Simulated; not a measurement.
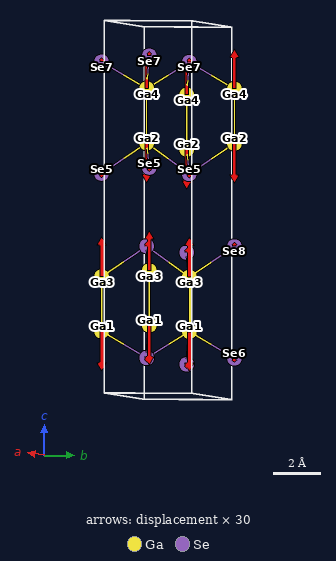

A relaxation of solid GaSe (set up in P6_3/mmc) (coarse preliminary run). The starting structure is drawn; red arrows show the displacements (the part carried along by the change of the cell is left out), 30 times their true length.

The picture is a ball-and-stick view of the cell of the calculation, seen from a free direction.

Level of theory: DFT PBE+D3(BJ), scalar-relativistic, plane waves, PAW. Set-up: plane-wave cutoff 420 eV; k-point mesh 6 × 6 × 2; occupations gaussian; smearing width 0.1 eV; no spin polarisation; cell and atoms relaxed; force threshold 0.05 eV/Å; at most 80 steps.

Q: Atoms of which element are displaced furthest, and by how much?

A: Gallium: up to 0.058 Å, against 0.007 Å for selenium.

Q: What happened in the run?

A: The largest moves relative to the cell, 0.058 Å, are those of Ga1, Ga2, Ga3 and Ga4. Ga4 goes along +c. By element the largest moves are Ga 0.058 Å, Se 0.007 Å. Cell: a = b 3.742 → 3.773 Å (+0.8 %), c 15.919 → 15.935 Å (+0.1 %). Volume +1.7 %. Some distances before and after: Ga1–Ga3 2.324 → 2.442 Å, Ga1–Se6 2.484 → 2.475 Å. The space group stays P6_3/mmc (No. 194). After 3 accepted moves (4 points after the start) the energy has fallen by 16.8 meV per atom. Largest force component: 1.2 eV/Å at the start, 0.006 eV/Å at the end. Pressure: 0.96 GPa at the start and 0.02 GPa at the end. At 1 point the geometry stayed and the basis and grid were re-selected for the new cell (energy shift of 0.1 meV per atom at most each time).

A run of the PBE+D3(BJ) cell relaxation behind this (8 atoms in its input) took 20 s of wall time on one thread of AMD EPYC 9R45 (Zen 5), with a peak memory of 0.59 GiB. Command: `dft run input.yaml --threads 1 --pin off --max-ram 2560MiB --backend cpu --events-out ev --progress --plain --runs-dir out`. The host was shared with other jobs. The program was a development build.
